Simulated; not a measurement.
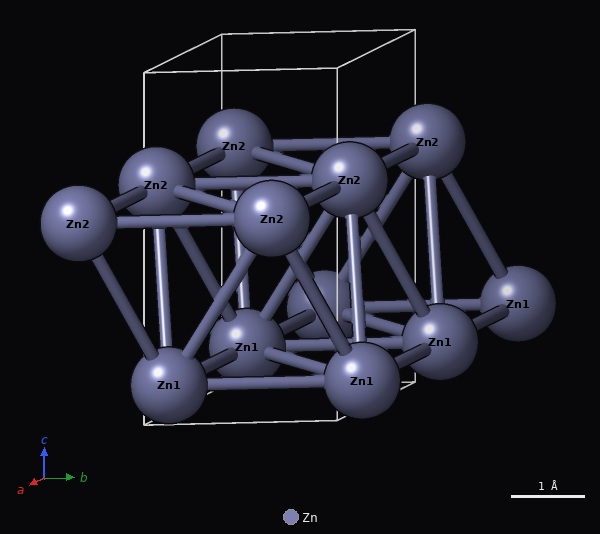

Reference structure: a symmetric starting cell of Zn. A ball-and-stick model of the cell of the calculation, repeated 3 × 2 × 1 with one cell outlined, seen slightly off an axis.

These are results of an electronic-structure code, DFT PBE, scalar-relativistic, plane waves, PAW, not measurements. (plane-wave cutoff 420 eV; k-point mesh 15 × 15 × 8; occupations gaussian; smearing width 0.1 eV; no spin polarisation)

Now this is done to it. The cell is strained by −3.7 % along c and +2.3 % across it (volume +0.7 %), the atoms keeping their fractional coordinates. No relaxation follows. The starting cell wasn't computed here and needn't be at equilibrium, so the pressure needn't be due to the change alone.

The input:
```yaml
crystal:
  lattice:
    - [2.7254222089, 0.0, 0.0]
    - [-1.3627111045, 2.3602848689, 0.0]
    - [0.0, 0.0, 4.762435425]
  atoms:
    - { symbol: Zn, position: [0.3333333333, 0.6666666667, 0.25] }
    - { symbol: Zn, position: [0.6666666667, 0.3333333333, 0.75] }
basis:
  ecutwfc: 420
kpoints:
  mp_grid: { grid: [15, 15, 8] }
hamiltonian:
  xc: pbe
scf:
  occupations: { method: gaussian, width: 0.1 }
output:
  forces: true
  stress: true
  eigenvalues: true
  write_density: true
  write_potential: true
  elf: true
  volumetric_format: npy
```

Command:
```bash
dft run input.yaml --threads 1 --pin off --max-ram 1331MiB --backend cpu --events-out ev --progress --plain --runs-dir out
```

### What is the effect?

The pressure is −1.5 GPa (not all of it need come from the change, since the unchanged cell can be under pressure at this level too). The principal stresses (compression positive) are 0.3 GPa along c and −2.4 GPa across it. All forces vanish by symmetry. Some distances before and after: Zn–Zn 2.665 → 2.725 Å, Zn–Zn 2.913 → 2.854 Å. The space group stays P6_3/mmc (No. 194).

The changed structure in the same view:

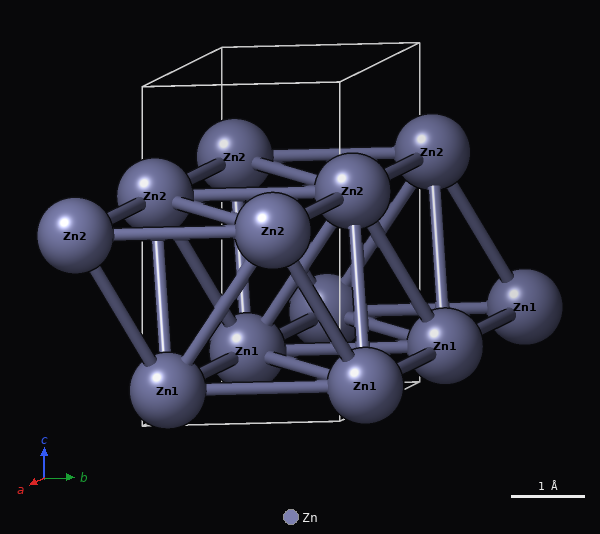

The PBE single point behind this (2 atoms in its input) took 9.1 s (wall time) on one thread (processor not recorded). The program was a development build.
